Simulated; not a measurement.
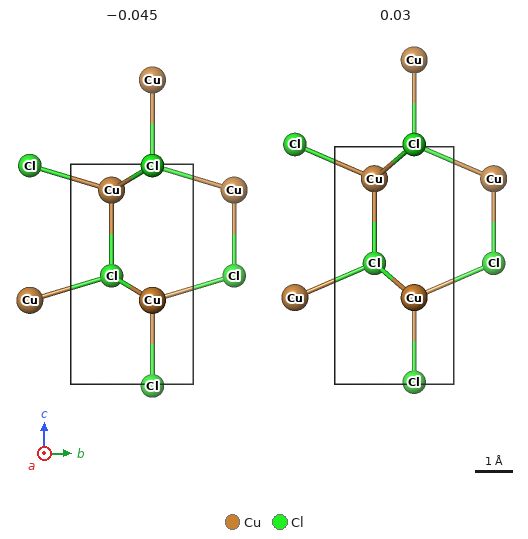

Solid CuCl (set up in P6_3mc), under uniaxial strain along c (a, b and atoms relaxed), with energies (extrapolated to zero smearing) counted from the relaxed crystal, which is the row at zero. The picture shows the first and the last member. Style: ball-and-stick. Shown: the cell of the calculation, along the a axis.

Computed with an electronic-structure code: DFT PBE, scalar-relativistic, plane waves, PAW. Settings: plane-wave cutoff 420 eV; k-point mesh 12 × 12 × 6; occupations gaussian; smearing width 0.02 eV; no spin polarisation; force threshold 0.008 eV/Å.

| strain | energy (meV/atom) | a (Å) | c (Å) |
| --- | --- | --- | --- |
| −0.045 | 6.41 | 3.880 | 6.039 |
| −0.03 | 2.77 | 3.860 | 6.134 |
| −0.015 | ? | ? | ? |
| 0.0 | 0.00 | 3.818 | 6.324 |
| 0.015 | 0.70 | 3.796 | 6.418 |
| 0.03 | 2.69 | 3.773 | 6.513 |

Question: Estimate the missing row from the others, and compare with the calculation.

Answer: A parabola through three neighbouring rows (−0.045, −0.03, 0.0) gives, with Lagrange weights, (−0.3333)(6.41) + (1.0000)(2.77) + (0.3333)(0.00) = 0.63 meV/atom. The calculation gives 0.66 meV/atom (a = 3.839 Å, c = 6.229 Å). The estimate is 0.03 meV/atom too low. From the first member to the last: Cl–Cu 2.339 → 2.372 Å, Cl–Cu 2.347 → 2.318 Å.

The whole series:

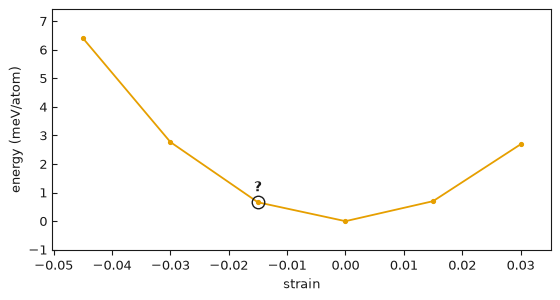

Wall time of the runs with 4 atoms in the input, where recorded: PBE single point, 14 s on one thread of Arm Neoverse V2; PBE cell relaxation (5 runs), 6 to 7.1 min each on one thread of Arm Neoverse N1. The times give a sense of scale, and aren't a controlled comparison. The hosts were shared with other jobs. The program was a development build.
